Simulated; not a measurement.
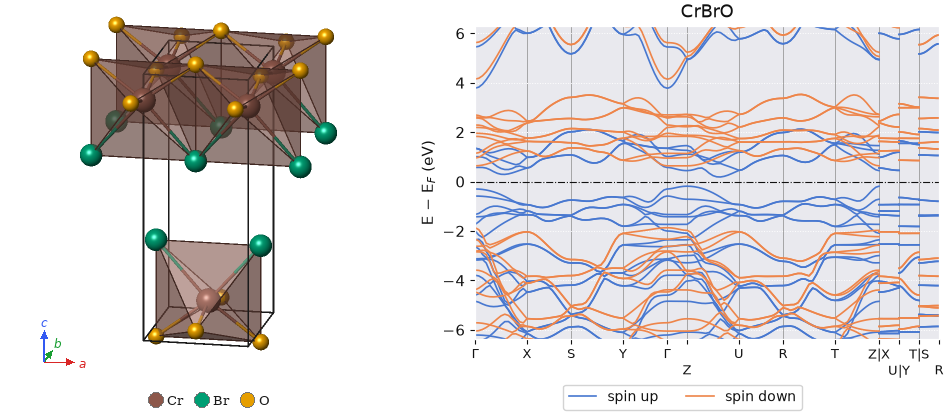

Band structure, beside the structure. Energies are counted from the Fermi level.

System: CrBrO, space group Pmmn (No. 59), 6 atoms in the cell.

Space group Pmmn:1 (No. 59). a = 3.255 Å, b = 3.831 Å, c = 8.439 Å, α = 90.00°, β = 90.00°, γ = 90.00°
```json
{"atom": "Cr", "site": "2a", "symmetry": "mm2", "x": "0.5000", "y": "0.5000", "z": "0.0979"}
{"atom": "Br", "site": "2b", "symmetry": "mm2", "x": "0.0000", "y": "0.5000", "z": "0.3150"}
{"atom": "O", "site": "2b", "symmetry": "mm2", "x": "0.0000", "y": "0.5000", "z": "0.9533"}
```

DFT PBEsol, scalar-relativistic, plane waves, PAW, spin-polarised, 12×10×4 k mesh, 420 eV cutoff.

### What does the band structure say about the gap?

The bands leave a gap. The gap along this path is 0.37 eV and indirect, from the valence-band top at Z to the conduction-band bottom between Z and U; the smallest direct gap is 0.63 eV, at Z. The top filled level has spin up and the bottom empty one spin up.

Cost: the run behind this (6 atoms in its input, 3 SCF iterations) needed 5.4 min of wall time on one thread of Arm Neoverse V1, with a peak memory of 1.3 GiB. The host was shared, and the program was a development build.
